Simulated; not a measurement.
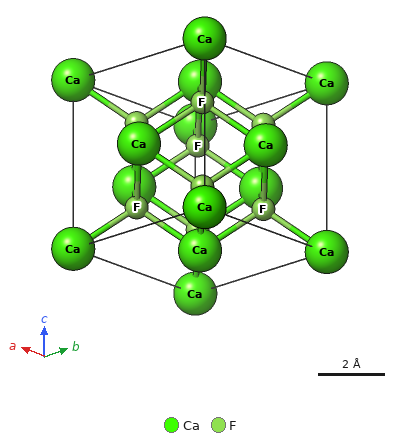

*The input geometry (ball-and-stick view of the cell 4 times as large as that of the calculation, set on its symmetry axes, seen at an oblique angle).*

Near neighbours in the crystal (not all of them lie inside the picture): Ca has 8 F at 2.39 Å; F has 4 Ca at 2.39 Å.

Run report: CaF$_{2}$, geometry relaxation (part 1 of 2)

CaF$_{2}$ (3 atoms in the cell), computed with DFT LDA, scalar-relativistic, plane waves, PAW, no spin polarisation.

The structure derives from a Materials Project entry.

**What the program printed**
```
Engine: dft, x86_64-unknown-linux-gnu
Pseudopotentials: kind: paw
Pseudopotential: Ca, paw, valence charge 10, recommended cutoff 420 eV (normal), Ca.paw
Pseudopotential: F, paw, valence charge 7, recommended cutoff 420 eV (normal), F.paw
Functional definition: SPW92
  exchange = slater_x
  correlation = pw_c
Crystal: 3 atoms, lattice volume = 41.959 Å³
Basis set: ecut = 420 eV, 869 PW (Γ)
Bands: 16, of which v1, the nominal top of the filled ones, is band 12 counted from 1 (11 counted from 0)
Symmetry: 48 space group operations
Space group: Fm-3m (ITA 225), of the structure as read, at distance tolerance 3.5e-5 Å
k-points: 16 of 216
Non-local potential: Ca, projectors of the file, l = 0: 3, l = 1: 2, l = 2: 2
Non-local potential: F, projectors of the file, l = 0: 2, l = 1: 2, l = 2: 1
PAW form: soft (Blöchl's): semilocal exchange-correlation on the pseudo side does not see the compensation charge
PAW frozen core: Ca, regenerated for the run's functional, and the local potential with it (the file was generated under x = pbe(κ = 0.804, μ = 0.2195149727645171), c = pbe(β = 0.06672455060314922))
PAW frozen core: F, regenerated for the run's functional, and the local potential with it (the file was generated under x = pbe(κ = 0.804, μ = 0.2195149727645171), c = pbe(β = 0.06672455060314922))
PAW one-centre angular grid: Ca, 110 points (default); XC on 64 Gauss nodes
PAW one-centre angular grid: F, 110 points (default); XC on 64 Gauss nodes
Initial density: superposition of atomic densities (neutral atoms: chi_scale 0, normalization atom), corrected by the library's trained network
Initial wavefunctions: pseudopotential atomic-orbital guess
Functional: x = slater, c = lda
SCF iter   1: F=—  HF=-3366.569704 eV  |F-HF|=—  |Δ(HF+E_count)|=         —  Δρ=1.96e-2  dr2=1.17e-1  ethr=1.77e-3  ⟨swp⟩=6.5  Hψ=1486  notcnv=0
preconditioner: auto → none  [insulator: Δε(μ)=6.463 eV  Ē_g=17.826 eV  σ=0.100 eV  W_gap=1.00  n_scr=14 (ndim 8)  ℏωp=26.9 eV  f_vac=0.129  D(μ)=0.00/eV (n_scr^D=0)  ε∞_Penn≈3.3]
SCF iter   2: F=—  HF=-3366.543328 eV  |F-HF|=—  |Δ(HF+E_count)|=   2.64e-2  Δρ=1.13e-2  dr2=2.69e-2  ethr=4.86e-4  ⟨swp⟩=2.0  Hψ=613  notcnv=0
SCF iter   3: F=—  HF=-3366.534912 eV  |F-HF|=—  |Δ(HF+E_count)|=   8.42e-3  Δρ=1.95e-3  dr2=7.77e-4  ethr=1.12e-4  ⟨swp⟩=2.0  Hψ=424  notcnv=0
SCF iter   4: F=—  HF=-3366.534658 eV  |F-HF|=—  |Δ(HF+E_count)|=   2.54e-4  Δρ=4.06e-4  dr2=1.88e-5  ethr=3.24e-6  ⟨swp⟩=2.0  Hψ=430  notcnv=0
SCF iter   5: F=—  HF=-3366.534650 eV  |F-HF|=—  |Δ(HF+E_count)|=   8.05e-6  Δρ=2.92e-5  dr2=1.23e-7  ethr=7.81e-8  ⟨swp⟩=2.1  Hψ=366  notcnv=0
SCF iter   6: F=-3366.534650 eV  HF=-3366.534650 eV  |F-HF|=2.29e-9  |Δ(HF+E_count)|=   7.29e-9  Δρ=2.98e-6  dr2=2.64e-9  ethr=4.17e-10  ⟨swp⟩=5.0  Hψ=1126  notcnv=0
SCF 1 converged in 6 iterations: F = -3366.534650 eV  dr2 = 2.64e-9
  greatest PAW one-centre occupation: 0.996 electrons in one spin orbital (limit 2), on the Ca atom at site 0 (counted from 0), in its partial waves of l = 0
relax step   1: F+E_penalty+E_count = -3366.53464983 eV  Δ(F+E_penalty+E_count) = +0.000e0 eV  max|allowed force component| = 4.240e-18 eV/Å  Δτ_max = 0.0000 Å  P = -8.392 GPa  Ω = 41.959 Å³  (6 SCF iters, dr2 threshold 1.00e-7 eV, accepted)
Crystal: 3 atoms, lattice volume = 38.209 Å³
Basis set: ecut = 420 eV, 725 PW (Γ)
Initial density: handed on by an earlier stage of this run
Initial wavefunctions: those handed on with the density
iter 1 solved again at ethr=1.30e-4 eV; its pass at ethr=3.10e-3 eV (dr2=3.13e-2 eV) is discarded
SCF iter   1: F=—  HF=-3366.679317 eV  |F-HF|=—  |Δ(HF+E_count)|=         —  Δρ=7.15e-3  dr2=3.12e-2  ethr=1.30e-4  ⟨swp⟩=1.0  Hψ=1643  notcnv=0
preconditioner: auto → none  [insulator: Δε(μ)=7.199 eV  Ē_g=18.345 eV  σ=0.100 eV  W_gap=1.00  n_scr=14 (ndim 8)  ℏωp=28.2 eV  f_vac=0.084  D(μ)=0.00/eV (n_scr^D=0)  ε∞_Penn≈3.4]
SCF iter   2: F=—  HF=-3366.667500 eV  |F-HF|=—  |Δ(HF+E_count)|=   1.18e-2  Δρ=5.66e-3  dr2=6.14e-3  ethr=1.30e-4  ⟨swp⟩=2.0  Hψ=464  notcnv=0
SCF iter   3: F=—  HF=-3366.666007 eV  |F-HF|=—  |Δ(HF+E_count)|=   1.49e-3  Δρ=1.72e-3  dr2=1.10e-3  ethr=2.56e-5  ⟨swp⟩=2.0  Hψ=431  notcnv=0
SCF iter   4: F=—  HF=-3366.665717 eV  |F-HF|=—  |Δ(HF+E_count)|=   2.90e-4  Δρ=4.23e-4  dr2=5.22e-5  ethr=4.59e-6  ⟨swp⟩=2.2  Hψ=341  notcnv=0
SCF iter   5: F=—  HF=-3366.665717 eV  |F-HF|=—  |Δ(HF+E_count)|=   1.38e-7  Δρ=6.02e-5  dr2=8.39e-7  ethr=2.17e-7  ⟨swp⟩=2.0  Hψ=436  notcnv=0
SCF iter   6: F=-3366.665717 eV  HF=-3366.665717 eV  |F-HF|=2.68e-9  |Δ(HF+E_count)|=   5.12e-7  Δρ=3.31e-6  dr2=4.92e-9  ethr=1.25e-9  ⟨swp⟩=5.0  Hψ=1056  notcnv=0
SCF 2 converged in 6 iterations: F = -3366.665717 eV  dr2 = 4.92e-9
relax step   2: F+E_penalty+E_count = -3366.66571747 eV  Δ(F+E_penalty+E_count) = -1.311e-1 eV  max|allowed force component| = 3.624e-17 eV/Å  Δτ_max = 0.0000 Å  P = -0.508 GPa  Ω = 38.209 Å³  energy of the carried Pulay correction = +1.993e-2 eV  (6 SCF iters, dr2 threshold 3.00e-7 eV, accepted)
Crystal: 3 atoms, lattice volume = 37.991 Å³
iter 1 solved again at ethr=4.75e-7 eV; its pass at ethr=3.10e-3 eV (dr2=1.14e-4 eV) is discarded
SCF iter   1: F=—  HF=-3366.667283 eV  |F-HF|=—  |Δ(HF+E_count)|=         —  Δρ=4.23e-4  dr2=1.14e-4  ethr=4.75e-7  ⟨swp⟩=2.1  Hψ=1565  notcnv=0
preconditioner: auto → none  [insulator: Δε(μ)=7.337 eV  Ē_g=18.510 eV  σ=0.100 eV  W_gap=1.00  n_scr=14 (ndim 8)  ℏωp=28.3 eV  f_vac=0.092  D(μ)=0.00/eV (n_scr^D=0)  ε∞_Penn≈3.3]
SCF iter   2: F=—  HF=-3366.667239 eV  |F-HF|=—  |Δ(HF+E_count)|=   4.44e-5  Δρ=3.23e-4  dr2=2.08e-5  ethr=4.74e-7  ⟨swp⟩=2.1  Hψ=435  notcnv=0
SCF iter   3: F=—  HF=-3366.667234 eV  |F-HF|=—  |Δ(HF+E_count)|=   4.58e-6  Δρ=1.15e-4  dr2=4.56e-6  ethr=8.67e-8  ⟨swp⟩=2.0  Hψ=432  notcnv=0
SCF iter   4: F=-3366.667233 eV  HF=-3366.667233 eV  |F-HF|=2.49e-8  |Δ(HF+E_count)|=   1.19e-6  Δρ=2.86e-5  dr2=1.82e-7  ethr=1.25e-9  ⟨swp⟩=3.4  Hψ=1089  notcnv=0
SCF 3 converged in 4 iterations: F = -3366.667233 eV  dr2 = 1.82e-7
relax step   3: F+E_penalty+E_count = -3366.66723304 eV  Δ(F+E_penalty+E_count) = -1.516e-3 eV  max|allowed force component| = 3.971e-17 eV/Å  Δτ_max = 0.0000 Å  P = +0.075 GPa  Ω = 37.991 Å³  energy of the carried Pulay correction = +2.115e-2 eV  (4 SCF iters, dr2 threshold 3.00e-7 eV, accepted)
Initial wavefunctions: pseudopotential atomic-orbital guess (no wavefunctions were taken with the density)
iter 1 solved again at ethr=6.72e-7 eV; its pass at ethr=3.10e-3 eV (dr2=1.61e-4 eV) is discarded
SCF iter   1: F=—  HF=-3366.655716 eV  |F-HF|=—  |Δ(HF+E_count)|=         —  Δρ=9.14e-4  dr2=4.38e-5  ethr=6.72e-7  ⟨swp⟩=2.6  Hψ=2092  notcnv=0
preconditioner: auto → none  [insulator: Δε(μ)=7.343 eV  Ē_g=18.518 eV  σ=0.100 eV  W_gap=1.00  n_scr=14 (ndim 8)  ℏωp=28.3 eV  f_vac=0.092  D(μ)=0.00/eV (n_scr^D=0)  ε∞_Penn≈3.3]
SCF iter   2: F=—  HF=-3366.655706 eV  |F-HF|=—  |Δ(HF+E_count)|=   1.04e-5  Δρ=3.91e-4  dr2=1.58e-5  ethr=1.82e-7  ⟨swp⟩=2.0  Hψ=432  notcnv=0
SCF iter   3: F=—  HF=-3366.655702 eV  |F-HF|=—  |Δ(HF+E_count)|=   3.57e-6  Δρ=2.05e-4  dr2=2.88e-6  ethr=6.60e-8  ⟨swp⟩=2.0  Hψ=352  notcnv=0
SCF iter   4: F=—  HF=-3366.655706 eV  |F-HF|=—  |Δ(HF+E_count)|=   3.48e-6  Δρ=1.36e-5  dr2=1.59e-8  ethr=1.20e-8  ⟨swp⟩=2.0  Hψ=432  notcnv=0
SCF iter   5: F=-3366.655706 eV  HF=-3366.655706 eV  |F-HF|=1.76e-10  |Δ(HF+E_count)|=   4.33e-9  Δρ=2.87e-6  dr2=8.14e-10  ethr=1.25e-11  ⟨swp⟩=4.0  Hψ=781  notcnv=0
SCF 4 converged in 5 iterations: F = -3366.655706 eV  dr2 = 8.14e-10
relax step   4: F+E_penalty+E_count = -3366.65570574 eV  Δ(F+E_penalty+E_count) = +1.153e-2 eV  max|allowed force component| = 4.761e-17 eV/Å  Δτ_max = 0.0000 Å  P = -0.587 GPa  Ω = 37.991 Å³  stress off target by 5.87e-1 GPa  SCF on the basis re-selected at this cell (its energy is not comparable with the rows above)  (5 SCF iters)
basis re-selected at this cell: Δ(F+E_penalty+E_count) = +1.153e-2 eV, ΔP = -0.662 GPa vs the last step (what re-selecting the basis moved, of the pressure what is left beyond the Pulay correction that the steps carried, after the strain that the cell walked since its last selection, with what the two solves' SCF thresholds leave and, on support functions, any second-order correction that the steps lacked; it is no measure of the basis error at this ecutwfc). This SCF's stress stands 5.87e-1 GPa from its target on what of the cell is left free (relax.cell.stress_tol is 5.00e-1 GPa) and its largest allowed force component is 4.76e-17 eV/Å (relax.f_tol is 5.00e-2 eV/Å): not within both, so this SCF does not close the relaxation
Crystal: 3 atoms, lattice volume = 37.772 Å³
iter 1 solved again at ethr=4.69e-7 eV; its pass at ethr=3.10e-3 eV (dr2=1.13e-4 eV) is discarded
SCF iter   1: F=—  HF=-3366.657312 eV  |F-HF|=—  |Δ(HF+E_count)|=         —  Δρ=4.29e-4  dr2=1.12e-4  ethr=4.69e-7  ⟨swp⟩=2.0  Hψ=1565  notcnv=0
preconditioner: auto → none  [insulator: Δε(μ)=7.374 eV  Ē_g=18.541 eV  σ=0.100 eV  W_gap=1.00  n_scr=14 (ndim 8)  ℏωp=28.3 eV  f_vac=0.092  D(μ)=0.00/eV (n_scr^D=0)  ε∞_Penn≈3.3]
SCF iter   2: F=—  HF=-3366.657268 eV  |F-HF|=—  |Δ(HF+E_count)|=   4.44e-5  Δρ=3.18e-4  dr2=1.96e-5  ethr=4.67e-7  ⟨swp⟩=2.1  Hψ=435  notcnv=0
SCF iter   3: F=—  HF=-3366.657263 eV  |F-HF|=—  |Δ(HF+E_count)|=   4.41e-6  Δρ=1.12e-4  dr2=4.27e-6  ethr=8.16e-8  ⟨swp⟩=2.1  Hψ=432  notcnv=0
SCF iter   4: F=-3366.657262 eV  HF=-3366.657262 eV  |F-HF|=2.71e-8  |Δ(HF+E_count)|=   1.09e-6  Δρ=2.87e-5  dr2=1.75e-7  ethr=1.25e-9  ⟨swp⟩=3.3  Hψ=1093  notcnv=0
SCF 5 converged in 4 iterations: F = -3366.657262 eV  dr2 = 1.75e-7
relax step   5: F+E_penalty+E_count = -3366.65726223 eV  Δ(F+E_penalty+E_count) = -1.556e-3 eV  max|allowed force component| = 3.624e-17 eV/Å  Δτ_max = 0.0000 Å  P = +0.026 GPa  Ω = 37.772 Å³  energy of the carried Pulay correction = +1.173e-3 eV  (4 SCF iters, dr2 threshold 3.00e-7 eV, accepted)
iter 1 solved again at ethr=9.07e-7 eV; its pass at ethr=3.10e-3 eV (dr2=2.18e-4 eV) is discarded
SCF iter   1: F=—  HF=-3366.655890 eV  |F-HF|=—  |Δ(HF+E_count)|=         —  Δρ=8.11e-5  dr2=4.36e-7  ethr=9.07e-7  ⟨swp⟩=2.2  Hψ=2109  notcnv=0
eigensolver tolerance schedule: the retry pair's looser diagonalisation over-reported the residual by 498.59 of it (diagonalisation noise at 0.17 of the residual, at the tolerance the schedule requests for it); recorded, not acted on — ethr = c·dr2/N_el stays at c = 1.0e-1
preconditioner: auto → none  [insulator: Δε(μ)=7.381 eV  Ē_g=18.549 eV  σ=0.100 eV  W_gap=1.00  n_scr=14 (ndim 8)  ℏωp=28.3 eV  f_vac=0.092  D(μ)=0.00/eV (n_scr^D=0)  ε∞_Penn≈3.3]
SCF iter   2: F=—  HF=-3366.655890 eV  |F-HF|=—  |Δ(HF+E_count)|=   2.15e-7  Δρ=3.43e-5  dr2=1.35e-7  ethr=1.82e-9  ⟨swp⟩=2.1  Hψ=435  notcnv=0
SCF iter   3: F=—  HF=-3366.655890 eV  |F-HF|=—  |Δ(HF+E_count)|=  9.68e-10  Δρ=1.80e-5  dr2=4.36e-8  ethr=5.61e-10  ⟨swp⟩=2.0  Hψ=352  notcnv=0
SCF iter   4: F=-3366.655890 eV  HF=-3366.655890 eV  |F-HF|=8.05e-11  |Δ(HF+E_count)|=   1.27e-8  Δρ=1.74e-6  dr2=3.76e-10  ethr=1.25e-11  ⟨swp⟩=3.0  Hψ=1055  notcnv=0
SCF 6 converged in 4 iterations: F = -3366.655890 eV  dr2 = 3.76e-10
relax step   6: F+E_penalty+E_count = -3366.65588990 eV  Δ(F+E_penalty+E_count) = +1.372e-3 eV  max|allowed force component| = 4.125e-17 eV/Å  Δτ_max = 0.0000 Å  P = -0.011 GPa  Ω = 37.772 Å³  stress off target by 1.12e-2 GPa  SCF on the basis re-selected at this cell (its energy is not comparable with the rows above)  (4 SCF iters)
```

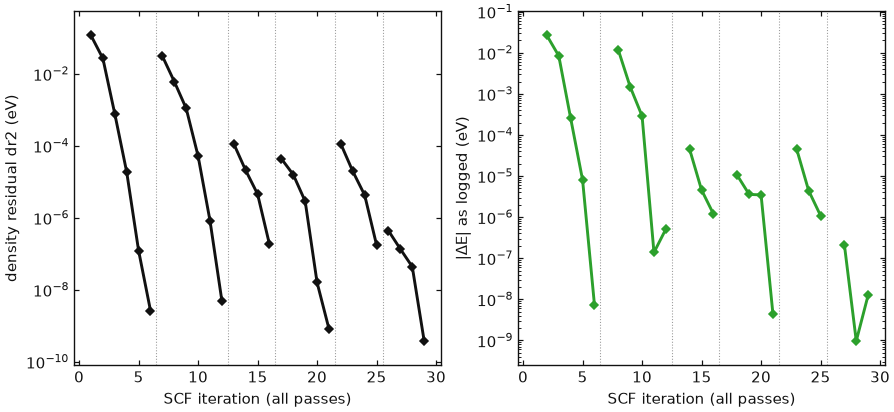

*Convergence of the self-consistent field: density residual dr2 and size of the energy change against the SCF iteration. The dotted lines part the SCF passes of the relaxation: geometry steps, rejected trials and re-solves on a re-selected basis.*

The 6 passes take 4 to 6 iterations each, 29 in all.

A run of the LDA cell relaxation behind this (3 atoms in its input) needed 4.4 s (wall time) on 4 threads of Intel Xeon at 2.5 GHz (Skylake/Cascade Lake), with a peak memory of 0.32 GiB. Command: `dft run input.yaml --threads 4 --pin off --max-ram 8192MiB --backend cpu --events-out ev --progress --plain --runs-dir out`. The host was shared with other jobs. The program was a development build.
